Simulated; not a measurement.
Run report: InAgSe$_{2}$, geometry relaxation (part 2 of 2)

InAgSe$_{2}$ (I-42d, 8 atoms in the cell); DFT, LDA, plane waves, PAW, no spin polarisation; cutoff 420 eV, 6×6×6 k-mesh, Fermi–Dirac smearing of 0.02 eV. The structure derives from an entry of the Crystallography Open Database. The geometry comes from this level: PBE.

### Output, continued
```
  k-point 0: bands = ["-82.8039", "-82.8039", "-46.3873", "-46.3869", "-46.3715", "-46.3715", "-46.3713", "-46.3713", "-39.7005", "-39.7005", "-39.7005", "-39.7005", "-39.6997", "-39.6996", "-39.6996", "-39.6996", "-39.6478", "-39.6478", "-39.6477", "-39.6477", "-39.6232", "-39.6228", "-39.6228", "-39.6228", "-39.6121", "-39.6121", "-39.6119", "-39.6119", "-6.8417", "-6.8371", "-6.8371", "-6.5579", "-6.5359", "-6.5359", "-6.4602", "-6.4527", "-6.4439", "-6.4280", "-5.6761", "-4.3811", "-4.3811", "-4.3624", "1.4584", "2.6222", "3.4006", "3.4769", "3.6589", "3.6589", "3.7927", "4.0064", "4.0867", "4.0867", "4.5355", "4.5807", "4.5807", "4.6053", "4.7126", "5.5039", "5.8242", "5.9391", "5.9391", "7.8189", "7.9285", "7.9285", "8.0639", "10.2509", "10.6918", "12.2382", "12.2382", "12.6517", "12.8622", "12.8931", "12.8931", "13.0749", "14.4737", "14.4737", "14.9218"]
  k-point 1: bands = ["-82.8039", "-82.8039", "-46.3873", "-46.3869", "-46.3715", "-46.3715", "-46.3713", "-46.3713", "-39.7005", "-39.7005", "-39.7005", "-39.7005", "-39.6997", "-39.6996", "-39.6996", "-39.6996", "-39.6478", "-39.6478", "-39.6478", "-39.6478", "-39.6232", "-39.6228", "-39.6228", "-39.6228", "-39.6121", "-39.6121", "-39.6120", "-39.6119", "-6.8450", "-6.8447", "-6.8236", "-6.5725", "-6.5548", "-6.5382", "-6.4576", "-6.4506", "-6.4439", "-6.4292", "-5.5377", "-4.4630", "-4.4338", "-4.3652", "1.5651", "2.4446", "3.3567", "3.4816", "3.6051", "3.6071", "3.6619", "3.9292", "4.1326", "4.2298", "4.3156", "4.4759", "4.5795", "5.0130", "5.1665", "5.3723", "5.6893", "6.1972", "6.3236", "6.5816", "7.7057", "7.8558", "9.0604", "10.5235", "11.1344", "11.7304", "12.2177", "12.3936", "12.6107", "13.1946", "13.3202", "13.5056", "14.0438", "14.5153", "15.8475"]
  k-point 2: bands = ["-82.8039", "-82.8039", "-46.3872", "-46.3870", "-46.3714", "-46.3714", "-46.3713", "-46.3713", "-39.7005", "-39.7005", "-39.7005", "-39.7004", "-39.6997", "-39.6996", "-39.6996", "-39.6996", "-39.6478", "-39.6478", "-39.6478", "-39.6478", "-39.6231", "-39.6229", "-39.6228", "-39.6228", "-39.6121", "-39.6120", "-39.6120", "-39.6120", "-6.8566", "-6.8518", "-6.7843", "-6.6434", "-6.5529", "-6.5434", "-6.4519", "-6.4454", "-6.4445", "-6.4331", "-5.2136", "-4.6478", "-4.5179", "-4.4110", "1.7368", "2.1170", "3.1998", "3.4803", "3.5541", "3.5839", "3.6662", "3.8439", "3.9414", "4.1254", "4.2548", "4.5147", "4.6487", "5.2101", "5.2421", "5.6359", "6.2560", "6.3496", "6.5727", "6.6671", "7.2833", "7.6681", "9.6761", "10.0386", "11.1708", "11.3308", "12.5292", "12.7521", "12.9361", "13.3546", "13.4925", "13.5635", "14.2984", "14.7734", "15.0570"]
  k-point 29: bands = ["-82.8039", "-82.8039", "-46.3871", "-46.3871", "-46.3715", "-46.3715", "-46.3712", "-46.3712", "-39.7005", "-39.7005", "-39.7005", "-39.7005", "-39.6997", "-39.6997", "-39.6996", "-39.6996", "-39.6478", "-39.6478", "-39.6477", "-39.6477", "-39.6230", "-39.6230", "-39.6228", "-39.6228", "-39.6121", "-39.6121", "-39.6119", "-39.6119", "-6.8454", "-6.8454", "-6.7368", "-6.7368", "-6.5195", "-6.5195", "-6.4637", "-6.4637", "-6.4302", "-6.4302", "-5.0356", "-5.0356", "-4.4018", "-4.4018", "1.8920", "1.8920", "3.4164", "3.4164", "3.7029", "3.7029", "3.8216", "3.8216", "4.4233", "4.4233", "4.5868", "4.5868", "5.0083", "5.0083", "5.0257", "5.0257", "6.2719", "6.2719", "6.6916", "6.6916", "7.0369", "7.0369", "10.2190", "10.2190", "10.2731", "10.2731", "10.9317", "10.9317", "12.1875", "12.1875", "14.6606", "14.6606", "15.1337", "15.1337", "15.3515"]
--- Relaxed structure (5 steps of the walk, 5 accepted, 1 SCFs on fresh bases) ---
  F+E_penalty+E_count = -47366.47916720 eV   max|allowed force component| = 1.542e-3 eV/Å   (the final SCF, on the basis selected at the relaxed cell)
  cell:  # Å, volume = 210.7140 Å³
    - [-2.9936419256169904, 2.9936419256169904, 5.878054291004981]
    - [2.9936419256169904, -2.9936419256169904, 5.878054291004981]
    - [2.9936419256169904, 2.9936419256169904, -5.878054291004981]
  atoms:
    - { symbol: In, position: [0.5, 0.5, -7.436041934055398e-20] }
    - { symbol: In, position: [0.24999999999999997, 0.75, 0.49999999999999994] }
    - { symbol: Ag, position: [-7.43604193405617e-20, -4.620017644429301e-34, -7.436041934056238e-20] }
    - { symbol: Ag, position: [0.75, 0.24999999999999997, 0.49999999999999994] }
    - { symbol: Se, position: [0.375, 0.3727748693425176, 0.4977748693425177] }
    - { symbol: Se, position: [0.6272251306574825, 0.125, 0.002225130657482366] }
    - { symbol: Se, position: [0.8750000000000002, 0.8772251306574824, 0.5022251306574823] }
    - { symbol: Se, position: [0.12277486934251763, 0.6249999999999999, -0.002225130657482338] }
```

### File v_z.tsv
```
# z_ang	v_es[eV]	v_tot[eV]
# format = dft-planar-average/11
# xc	lda
# density_cutoff_ev	1680
# datasets	In=:simpson_from_first_knot:soft:shift=-1837118	Ag=:simpson_from_first_knot:soft:shift=-2132924	Se=:simpson_from_first_knot:soft:shift=-2261459
# lattice	-2.993641926	2.993641926	5.878054291
# lattice	2.993641926	-2.993641926	5.878054291
# lattice	2.993641926	2.993641926	-5.878054291
# sites	8
# site	49	0.000000000	-0.000000000	5.878054291
# site	49	2.993641926	-0.000000000	2.939027146
# site	47	-0.000000000	-0.000000000	0.000000000
# site	47	-0.000000000	2.993641926	2.939027146
# site	34	1.483498474	1.496820963	1.469513573
# site	34	-1.496820963	1.510143452	4.408540718
# site	34	1.510143452	1.496820963	7.347567864
# site	34	1.496820963	-1.510143452	4.408540718
0.000000	3.792016e0	-6.857092e0
0.144880	3.839812e0	-6.775695e0
0.289759	3.984579e0	-6.532424e0
0.434639	4.228559e0	-6.131902e0
0.579519	4.573481e0	-5.583580e0
0.724398	5.019361e0	-4.902095e0
0.869278	5.566228e0	-4.104013e0
1.014158	6.211473e0	-3.208468e0
1.159037	6.940932e0	-2.244483e0
1.303917	7.710776e0	-1.268797e0
1.448797	8.437132e0	-3.766944e-1
1.593677	9.007959e0	3.101633e-1
1.738556	9.323609e0	6.854332e-1
1.883436	9.323609e0	6.854332e-1
2.028316	9.007959e0	3.101633e-1
2.173195	8.437132e0	-3.766944e-1
2.318075	7.710776e0	-1.268797e0
2.462955	6.940932e0	-2.244483e0
2.607834	6.211473e0	-3.208468e0
2.752714	5.566228e0	-4.104013e0
2.897594	5.019361e0	-4.902095e0
3.042473	4.573481e0	-5.583580e0
3.187353	4.228559e0	-6.131902e0
3.332233	3.984579e0	-6.532424e0
3.477112	3.839812e0	-6.775695e0
3.621992	3.792016e0	-6.857092e0
3.766872	3.839812e0	-6.775695e0
3.911751	3.984579e0	-6.532424e0
4.056631	4.228559e0	-6.131902e0
4.201511	4.573481e0	-5.583580e0
4.346390	5.019361e0	-4.902095e0
4.491270	5.566228e0	-4.104013e0
4.636150	6.211473e0	-3.208468e0
4.781030	6.940932e0	-2.244483e0
4.925909	7.710776e0	-1.268797e0
5.070789	8.437132e0	-3.766944e-1
5.215669	9.007959e0	3.101633e-1
5.360548	9.323609e0	6.854332e-1
5.505428	9.323609e0	6.854332e-1
5.650308	9.007959e0	3.101633e-1
5.795187	8.437132e0	-3.766944e-1
5.940067	7.710776e0	-1.268797e0
6.084947	6.940932e0	-2.244483e0
6.229826	6.211473e0	-3.208468e0
6.374706	5.566228e0	-4.104013e0
6.519586	5.019361e0	-4.902095e0
6.664465	4.573481e0	-5.583580e0
6.809345	4.228559e0	-6.131902e0
6.954225	3.984579e0	-6.532424e0
7.099104	3.839812e0	-6.775695e0
```

### Trajectory as extended XYZ (Å, eV, eV/Å), 6 frames, from step=1 to step=6
```
8
Lattice="-3.0983 3.0983 6.0329 3.0983 -3.0983 6.0329 3.0983 3.0983 -6.0329" Properties=species:S:1:pos:R:3:forces:R:3 step=1 energy=-47366.14901 pressure_GPa=-4.47
In    0.0000    0.0000    6.0329    0.0000   0.0000   0.0000
In    3.0983    0.0000    3.0164    0.0000   0.0000   0.0000
Ag    0.0000    0.0000    0.0000    0.0000   0.0000   0.0000
Ag    0.0000    3.0983    3.0164    0.0000   0.0000   0.0000
Se    1.5728    1.5492    1.5082   -0.0952   0.0000   0.0000
Se   -1.5492    1.5255    4.5246    0.0000   0.0952   0.0000
Se    1.5255    1.5492    7.5411    0.0952   0.0000   0.0000
Se    1.5492   -1.5255    4.5246    0.0000  -0.0952   0.0000
8
Lattice="-2.9535 2.9535 5.7552 2.9535 -2.9535 5.7552 2.9535 2.9535 -5.7552" Properties=species:S:1:pos:R:3:forces:R:3 step=2 energy=-47366.38265 pressure_GPa=3.37
In    0.0000    0.0000    5.7552    0.0000   0.0000   0.0000
In    2.9535    0.0000    2.8776    0.0000   0.0000   0.0000
Ag    0.0000    0.0000    0.0000    0.0000   0.0000   0.0000
Ag    0.0000    2.9535    2.8776    0.0000   0.0000   0.0000
Se    1.4697    1.4768    1.4388   -0.1294   0.0000   0.0000
Se   -1.4768    1.4838    4.3164    0.0000   0.1294   0.0000
Se    1.4838    1.4768    7.1940    0.1294   0.0000   0.0000
Se    1.4768   -1.4838    4.3164    0.0000  -0.1294   0.0000
8
Lattice="-3.0082 3.0082 5.8761 3.0082 -3.0082 5.8761 3.0082 3.0082 -5.8761" Properties=species:S:1:pos:R:3:forces:R:3 step=3 energy=-47366.47833 pressure_GPa=-0.54
In    0.0000    0.0000    5.8761    0.0000   0.0000   0.0000
In    3.0082    0.0000    2.9380    0.0000   0.0000   0.0000
Ag    0.0000    0.0000    0.0000    0.0000   0.0000   0.0000
Ag    0.0000    3.0082    2.9380    0.0000   0.0000   0.0000
Se    1.4949    1.5041    1.4690   -0.0165   0.0000   0.0000
Se   -1.5041    1.5133    4.4071    0.0000   0.0165   0.0000
Se    1.5133    1.5041    7.3451    0.0165   0.0000   0.0000
Se    1.5041   -1.5133    4.4071    0.0000  -0.0165   0.0000
8
Lattice="-2.9970 2.9970 5.8708 2.9970 -2.9970 5.8708 2.9970 2.9970 -5.8708" Properties=species:S:1:pos:R:3:forces:R:3 step=4 energy=-47366.48229 pressure_GPa=-0.05
In    0.0000    0.0000    5.8708    0.0000   0.0000   0.0000
In    2.9970    0.0000    2.9354    0.0000   0.0000   0.0000
Ag    0.0000    0.0000    0.0000    0.0000   0.0000   0.0000
Ag    0.0000    2.9970    2.9354    0.0000   0.0000   0.0000
Se    1.4859    1.4985    1.4677   -0.0035   0.0000   0.0000
Se   -1.4985    1.5111    4.4031    0.0000   0.0035   0.0000
Se    1.5111    1.4985    7.3385    0.0035   0.0000   0.0000
Se    1.4985   -1.5111    4.4031    0.0000  -0.0035   0.0000
8
Lattice="-2.9936 2.9936 5.8781 2.9936 -2.9936 5.8781 2.9936 2.9936 -5.8781" Properties=species:S:1:pos:R:3:forces:R:3 step=5 energy=-47366.48248 pressure_GPa=0.01
In    0.0000    0.0000    5.8781    0.0000   0.0000   0.0000
In    2.9936    0.0000    2.9390    0.0000   0.0000   0.0000
Ag    0.0000    0.0000    0.0000    0.0000   0.0000   0.0000
Ag    0.0000    2.9936    2.9390    0.0000   0.0000   0.0000
Se    1.4835    1.4968    1.4695   -0.0012   0.0000   0.0000
Se   -1.4968    1.5101    4.4085    0.0000   0.0012   0.0000
Se    1.5101    1.4968    7.3476    0.0012   0.0000   0.0000
Se    1.4968   -1.5101    4.4085    0.0000  -0.0012   0.0000
8
Lattice="-2.9936 2.9936 5.8781 2.9936 -2.9936 5.8781 2.9936 2.9936 -5.8781" Properties=species:S:1:pos:R:3:forces:R:3 step=6 energy=-47366.47917 pressure_GPa=0.01
In    0.0000    0.0000    5.8781    0.0000   0.0000   0.0000
In    2.9936    0.0000    2.9390    0.0000   0.0000   0.0000
Ag    0.0000    0.0000    0.0000    0.0000   0.0000   0.0000
Ag    0.0000    2.9936    2.9390    0.0000   0.0000   0.0000
Se    1.4835    1.4968    1.4695   -0.0015   0.0000   0.0000
Se   -1.4968    1.5101    4.4085    0.0000   0.0015   0.0000
Se    1.5101    1.4968    7.3476    0.0015   0.0000   0.0000
Se    1.4968   -1.5101    4.4085    0.0000  -0.0015   0.0000
```

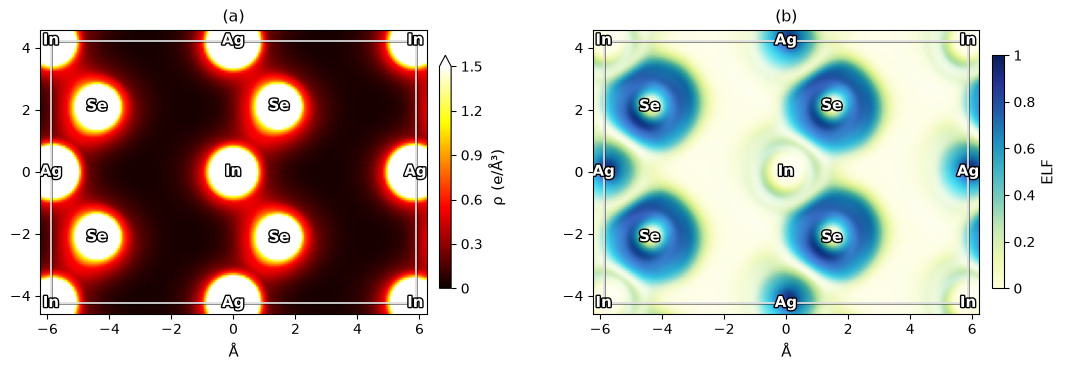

Figure 1. (a) valence charge density (pseudo); (b) ELF on the (11̄0) plane of the conventional cell. Atoms in the plane: In, Ag and Se. Ag–Se (2.57 Å): ρ is about 0.42 e/Å³ halfway; the ELF peaks at about 0.85 in the valence shell of Se, 0.8 Å from its nucleus, and drops to about 0.15 between the two atoms. In–Se (2.58 Å): ρ is about 0.44 e/Å³ halfway; the ELF is about 0.50 at the midpoint. Away from the nuclei the density in this plane falls to 0.01 e/Å³ at its lowest. The strong features right at Ag lie inside the PAW spheres (semicore, d or f shells) and say nothing about bonding. The fields are those of the smooth PAW valence density.

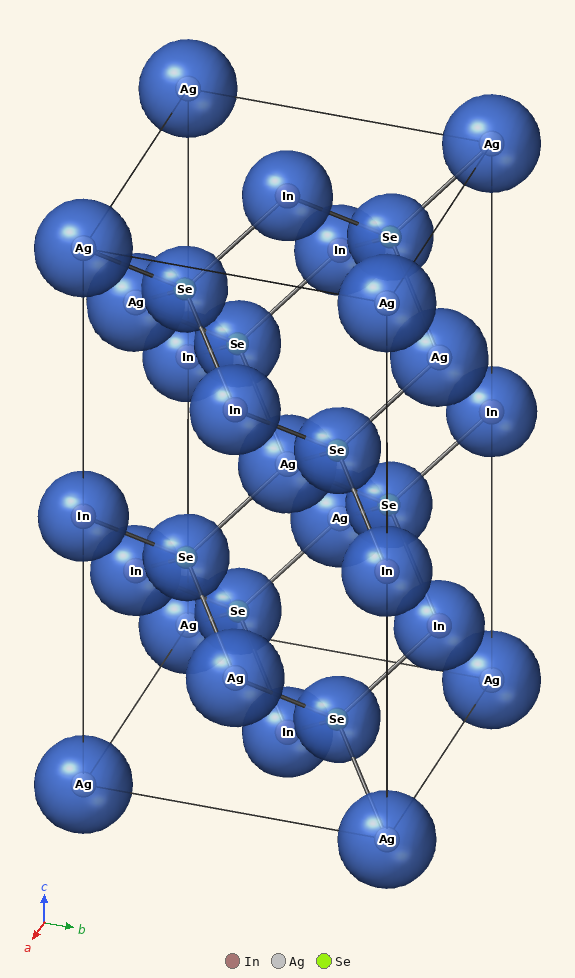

Figure 2. Isosurface of the valence charge density (pseudo) at 1 e/Å³ (blue), seen at an oblique angle. Sticks mark near contacts. The outline is the cell set on symmetry axes. At this value the density breaks into separate islands; it holds about 70 % of the electrons treated as valence (semicore included). It is pinched off along the Ag–Se (2.57 Å) and In–Se (2.58 Å) contacts. On the grid the lowest density along these lines, outside the cores, is 0.41 e/Å³ (Ag–Se, 2.57 Å) and 0.43 e/Å³ (In–Se, 2.58 Å).

This output came from the following input.

### Input
```yaml
crystal:
  lattice:
    - [-3.0983278967, 3.0983278967, 6.0328597622]
    - [3.0983278967, -3.0983278967, 6.0328597622]
    - [3.0983278967, 3.0983278967, -6.0328597622]
  atoms:
    - { symbol: In, position: [0.5, 0.5, 0.0] }
    - { symbol: In, position: [0.25, 0.75, 0.5] }
    - { symbol: Ag, position: [0.0, 0.0, 0.0] }
    - { symbol: Ag, position: [0.75, 0.25, 0.5] }
    - { symbol: Se, position: [0.375, 0.378811256, 0.503811256] }
    - { symbol: Se, position: [0.621188744, 0.125, -0.003811256] }
    - { symbol: Se, position: [0.875, 0.871188744, 0.496188744] }
    - { symbol: Se, position: [0.128811256, 0.625, 0.003811256] }
kpoints:
  mp_grid: { grid: [6, 6, 6] }
hamiltonian:
  xc: lda
scf:
  occupations: { method: fermi_dirac, width: 0.02 }
relax:
  f_tol: 0.005
  cell: {}
output:
  write_density: true
  write_potential: true
  elf: true
  volumetric_format: npy
```

Command:
```bash
dft run input.yaml --threads 8 --pin off --max-ram 20275MiB --backend cpu --events-out ev --progress --plain --runs-dir out
```

### Summary

```json
{"quantity": "outcome", "value": "converged"}
{"quantity": "space group (tolerance 0.01 Å)", "value": "I-42d (122)"}
{"quantity": "electrons treated", "value": "128"}
{"quantity": "free energy", "value": "−47366.4792 eV"}
{"quantity": "Fermi energy", "value": "8.023 eV"}
{"quantity": "band gap", "value": "0.13 eV"}
{"quantity": "pressure", "value": "0.01 GPa"}
{"quantity": "final volume", "value": "210.71 Å³"}
{"quantity": "largest force (length of the vector) at the end", "value": "0.002 eV/Å"}
{"quantity": "final cell", "value": "a = 7.244 Å, b = 7.244 Å, c = 7.244 Å, α = 131.18°, β = 131.18°, γ = 71.53°"}
{"quantity": "hardware", "value": "8 threads of Intel Xeon @ 2.50GHz (Skylake/Cascade Lake), 189 GiB of memory available, shared host"}
{"quantity": "wall time", "value": "64 s (CPU time 7.7 min)"}
{"quantity": "peak memory", "value": "1.3 GiB"}
```
